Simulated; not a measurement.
```
CELL_PARAMETERS angstrom
3.91688 0.00000 0.00000
0.00000 3.91688 0.00000
0.00000 0.00000 8.05643
ATOMIC_POSITIONS crystal
Nb 0.00000 0.00000 0.00000
Nb 0.50000 0.50000 0.50000
Pd 0.00000 0.50000 0.25000
Pd 0.50000 0.00000 0.75000
Pd 0.50000 0.00000 0.25000
Pd 0.00000 0.50000 0.75000
Pd 0.00000 0.00000 0.50000
Pd 0.50000 0.50000 0.00000
```

Space group I4/mmm; computed pressure about −3 GPa in this cell; computed without spin polarisation.

All numbers below come from DFT, PAW plane waves, r2SCAN.

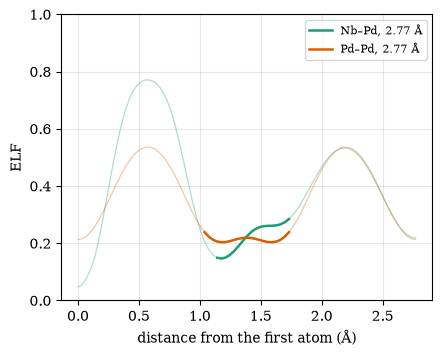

NbPd₃. ELF along straight lines between neighbouring atoms. Thin, pale parts lie inside the atomic spheres.

In a PAW calculation such maps are meaningful between the atoms, not at the nuclei.

### Compare the contacts.

Nb–Pd (2.77 Å): the ELF is about 0.20 at the midpoint (no localised pair shows between them).
Pd–Pd (2.77 Å): the ELF is about 0.20 at the midpoint (no shared electron pair shows on this line).

The run behind this (4 atoms in its input) took 39 s on one thread (processor not recorded). The program was a development build.
